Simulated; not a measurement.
GeSb4Te7: several calculations on one system

### Relaxation

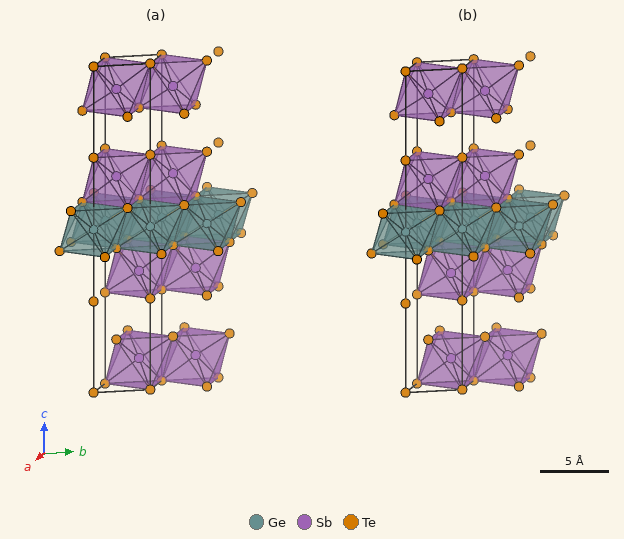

The structure of a crystal of GeSb4Te7 (set up in P-3m1) before (left) and after (right) a relaxation, at one scale.

Style: polyhedral. Shown: the cell of the calculation, repeated 1 × 2 × 1 with one cell outlined, slightly off an axis.

Case: biaxial strain in the a-b plane of +2.0 %; c and atoms relaxed.

The calculation used DFT PBE, scalar-relativistic, plane waves, PAW. (plane-wave cutoff 420 eV; k-point mesh 12 × 12 × 2; occupations gaussian; smearing width 0.02 eV; no spin polarisation; cell relaxed at fixed a, b, gamma; force threshold 0.008 eV/Å; at most 40 steps)

**Summarise the run.**

The largest moves relative to the cell, 0.051 Å, are those of Te atoms. By element the largest moves are Te 0.051 Å, Sb 0.040 Å. Ge stays in place. The volume changes by −1.5 %, with a = b unchanged at 4.407 Å, c 24.275 → 23.914 Å (−1.5 %). Among the contacts that change: Sb–Te 3.049 → 3.042 Å, Sb–Te 3.220 → 3.213 Å, Sb–Te 3.234 → 3.229 Å. The space group stays P-3m1 (No. 164). The energy falls by 6.6 meV per cell of the calculation in 4 accepted moves (5 points after the start). Largest force component: 0.075 eV/Å at the start, 0.00043 eV/Å at the end. Pressure: −1.18 GPa at the start and −0.85 GPa at the end. The SCF was repeated once at an unchanged geometry on a basis and grid sized afresh for the cell, which shifted the energy by 1.0 meV per cell of the calculation at most. Cost: 3.1 min on 2 threads of Intel(R) Xeon(R) 6975P-C (Granite Rapids), on a shared host, peak memory 1.6 GiB.

Limits of the set-up: without a dispersion correction the spacing of layers or molecules that only dispersion holds together is unreliable.

### Relaxation

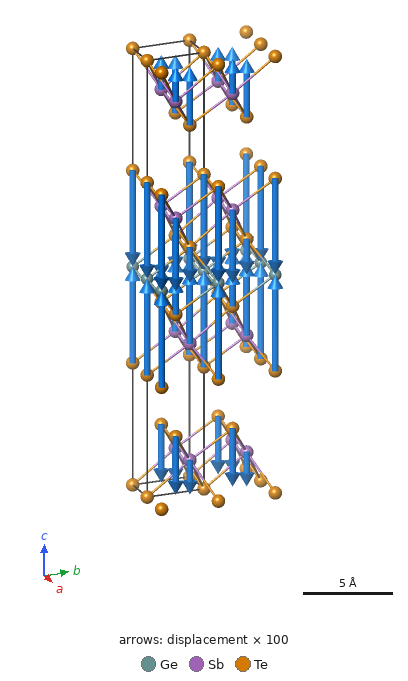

This is a relaxation of a crystal of GeSb₄Te₇ (set up in P-3m1). The starting structure is drawn; blue arrows show the displacements (the part carried along by the change of the cell is left out), magnified 100 times.

Style: ball-and-stick. Shown: the cell of the calculation, repeated 2 × 2 × 1 with one cell outlined, slightly off an axis.

Case: biaxial strain in the a-b plane of -2.0 %; c and atoms relaxed.

Theory: DFT PBE, scalar-relativistic, plane waves, PAW.

Input file:
```yaml
crystal:
  lattice:
    - [4.233992726, 0.0, 0.0]
    - [-2.116996363, 3.6667452602, 0.0]
    - [0.0, 0.0, 24.8645914894]
  atoms:
    - { symbol: Ge, position: [0.0, 0.0, 0.5] }
    - { symbol: Sb, position: [0.6666666667, 0.3333333333, 0.9187155944] }
    - { symbol: Sb, position: [0.3333333333, 0.6666666667, 0.3488174997] }
    - { symbol: Sb, position: [0.3333333333, 0.6666666667, 0.0812844056] }
    - { symbol: Sb, position: [0.6666666667, 0.3333333333, 0.6511825003] }
    - { symbol: Te, position: [0.3333333333, 0.6666666667, 0.8491992741] }
    - { symbol: Te, position: [0.6666666667, 0.3333333333, 0.1508007259] }
    - { symbol: Te, position: [0.0, 0.0, 0.7204257256] }
    - { symbol: Te, position: [0.6666666667, 0.3333333333, 0.4310323998] }
    - { symbol: Te, position: [0.3333333333, 0.6666666667, 0.5689676002] }
    - { symbol: Te, position: [0.0, 0.0, 0.0] }
    - { symbol: Te, position: [0.0, 0.0, 0.2795742744] }
basis:
  ecutwfc: 420
kpoints:
  mp_grid: { grid: [12, 12, 2] }
hamiltonian:
  xc: pbe
scf:
  occupations: { method: gaussian, width: 0.02 }
output:
  forces: true
  stress: true
  eigenvalues: true
relax:
  adjacent_minimum: "off"
  f_tol: 0.008
  max_steps: 40
  cell: { stress_tol: 0.015, fix: [a, b, gamma] }
```

Launched with:
```bash
dft run input.yaml --threads 2 --pin off --max-ram 5120MiB --backend cpu --events-out ev --progress --plain --runs-dir out
```

Question: What did the optimiser do to the structure, and how much energy did it gain?

Answer: The largest moves relative to the cell, 0.055 Å, are those of Te8 and Te12. Te12 goes along +c. By element the largest moves are Te 0.055 Å, Sb 0.042 Å. Ge stays in place. Cell: a = b unchanged at 4.234 Å, c 24.865 → 25.258 Å (+1.6 %). Volume +1.6 %. Near-neighbour distances that change, for instance: Sb2–Te6 2.994 → 3.002 Å, Sb2–Te11 3.172 → 3.180 Å, Sb3–Te9 3.187 → 3.194 Å. The space group stays P-3m1 (No. 164). The energy falls by 0.6 meV per atom in 5 accepted moves (6 points after the start). The largest force component goes from 0.09 to 0.001 eV/Å. The pressure goes from 1.38 to 0.96 GPa. The SCF was repeated once at an unchanged geometry on a basis and grid sized afresh for the cell, which shifted the energy by 0.1 meV per atom at most. Cost: 3.6 min on 2 threads of Intel(R) Xeon(R) 6975P-C (Granite Rapids) (shared host), peak memory 1.6 GiB.

Limits of the set-up: without a dispersion correction the spacing of layers or molecules that only dispersion holds together is unreliable.

### A change

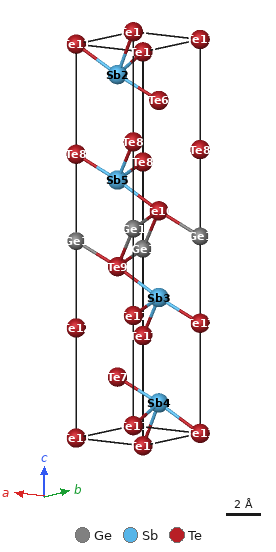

The starting point is a crystal of GeSb₄Te₇ (set up in P-3m1). A ball-and-stick model of the cell of the calculation, seen from a free direction.

Theory: DFT PBE, scalar-relativistic, plane waves, PAW. (plane-wave cutoff 420 eV; k-point mesh 12 × 12 × 2; occupations gaussian; smearing width 0.02 eV; no spin polarisation)

The variant: Biaxial strain in the a–b plane, +4.0 %, is applied. The c axis and the atoms are relaxed.

**What is the effect?**

Cell: a = b 4.320 → 4.493 Å (+4.0 %), c 24.570 → 23.306 Å (−5.1 %). Volume +2.6 %. The largest moves relative to the cell, 0.089 Å, are those of Te8 and Te12. Te12 goes along −c. Largest moves by element: Te 0.089 Å, Sb 0.072 Å. Ge stays in place. Some distances before and after: Ge–Te 3.016 → 3.069 Å, Sb–Te 3.021 → 3.064 to 3.068 Å, Sb–Te 3.210 → 3.249 Å, Sb–Te 3.195 → 3.233 Å. The space group stays P-3m1 (No. 164). Energy change: +20.4 meV per atom. The pressure goes from 0.0 to −1.6 GPa. The principal stresses (compression positive) are 0.0 GPa along c and −2.4 GPa across it.

The changed structure in the same view:

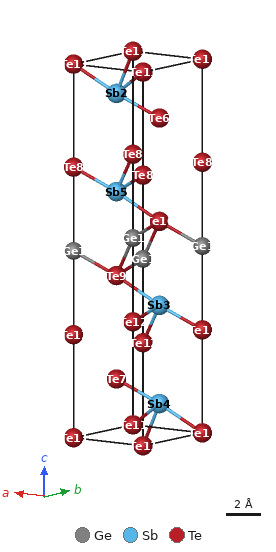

Limits of the set-up: without a dispersion correction the spacing of layers or molecules that only dispersion holds together is unreliable.
